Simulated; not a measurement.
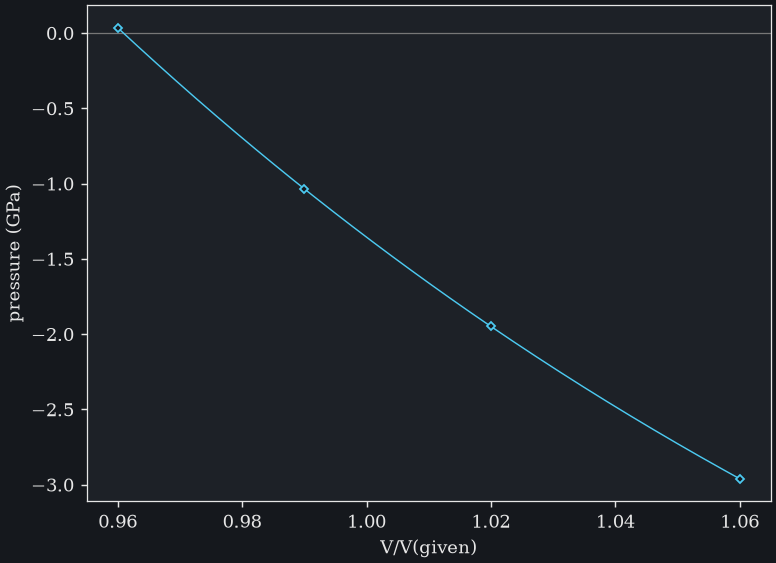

Plotted: pressure against V/V(given) for Li₃Au, space group Fm-3m (No. 225).

Starting cell:
```xyz
4
Lattice="0.0000 3.1510 3.1510 3.1510 0.0000 3.1510 3.1510 3.1510 0.0000" Properties=species:S:1:pos:R:3 pbc="T T T"
Li    1.5755    1.5755    1.5755
Li    4.7265    4.7265    4.7265
Li    3.1510    3.1510    3.1510
Au    0.0000    0.0000    0.0000
```

Calculation: periodic Kohn-Sham DFT of a crystal at fixed atoms, scaled to the stated factor times the given cell; pressure positive in compression. Level: PBEsol, no spin-orbit coupling.

method frozen-core PAW; relativity scalar; k mesh 10×10×10; occupations Fermi–Dirac; smearing width 0.03 eV; wave cutoff 420 eV; PAW set soft_2.

V(given) is 15.64 Å³/atom.

How does the pressure vary with V/V(given)?

It falls from 0.035 GPa at V/V(given) 0.96 to −2.961 GPa at 1.06.

Caveats: PAW files made with PBE; no spin-orbit coupling on heavy atoms.

The computed values:

| V/V(given) | pressure (GPa) |
| --- | --- |
| 0.96 | 0.035 |
| 0.99 | −1.035 |
| 1.02 | −1.949 |
| 1.06 | −2.961 |

Timing: 4 timed runs behind this (inputs of 4 atoms) needed 4.5 to 5.3 s of wall time each, on one thread of Arm Neoverse V2. Launch command: `dft run input.yaml --threads 1 --pin off --max-ram 4096MiB --backend cpu --events-out ev --progress --plain --runs-dir out`. The hosts were shared, and the program was a development build.
